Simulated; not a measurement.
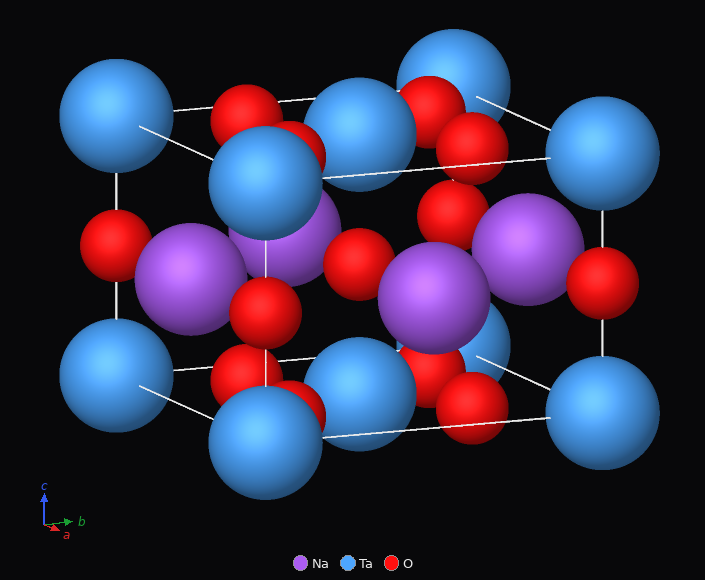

The figure gives a spheres-only picture of the atoms, viewed slightly off an axis. The parallelepiped is the simulation cell.

```
CELL_PARAMETERS angstrom
5.54328 0.00000 0.00000
0.00000 5.54328 0.00000
0.00000 0.00000 3.98422
ATOMIC_POSITIONS crystal
Na 0.00000 0.50000 0.50000
Na 0.50000 0.00000 0.50000
Ta 0.00000 0.00000 0.00000
Ta 0.50000 0.50000 0.00000
O 0.00000 0.00000 0.50000
O 0.50000 0.50000 0.50000
O 0.29699 0.79699 0.00000
O 0.20301 0.29699 0.00000
O 0.70301 0.20301 0.00000
O 0.79699 0.70301 0.00000
```

Calculation details: DFT PBE, scalar-relativistic, plane waves, PAW; a kinetic-energy cutoff of 420 eV, k-grid 6×6×8, Gaussian smearing of 0.02 eV, no spin polarisation.

Give the Bader charge of each element.

Answer. Na +0.89 e; Ta +2.93 e; O -1.27 e. The transfer is large, as in an ionic solid.

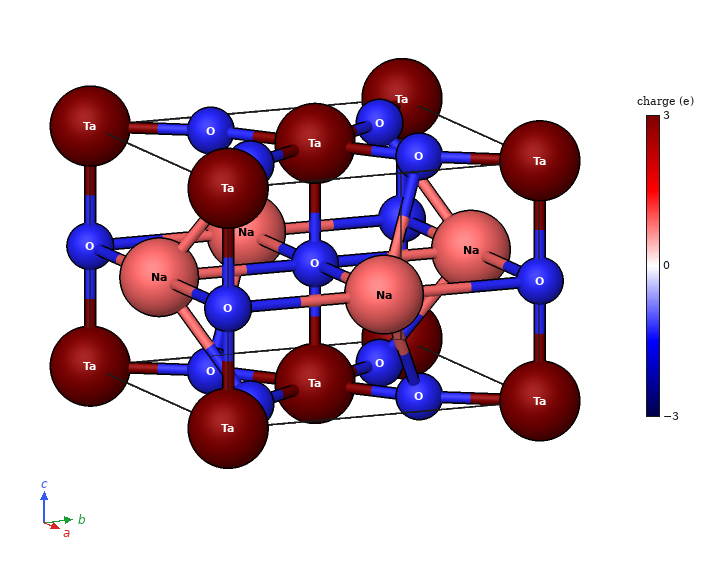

The atoms coloured by those charges.

Its origin is a structure as deposited in the Crystallography Open Database. Earlier steps of the study, as a rule a relaxation of our own, may have changed the cell and positions, so they can lie some per cent off the listed ones. It was the input of a calculation with the program.

Time and hardware: the PBE single point behind this (10 atoms in its input) needed 5.8 min (wall time) on one thread of Intel Xeon at 2.5 GHz (Skylake/Cascade Lake), with a peak memory of 0.82 GiB. The command was `dft run input.yaml --threads 1 --pin off --max-ram 2560MiB --backend cpu --events-out ev --progress --plain --runs-dir out`. The host was shared, so the time is rough. The program was a development build.
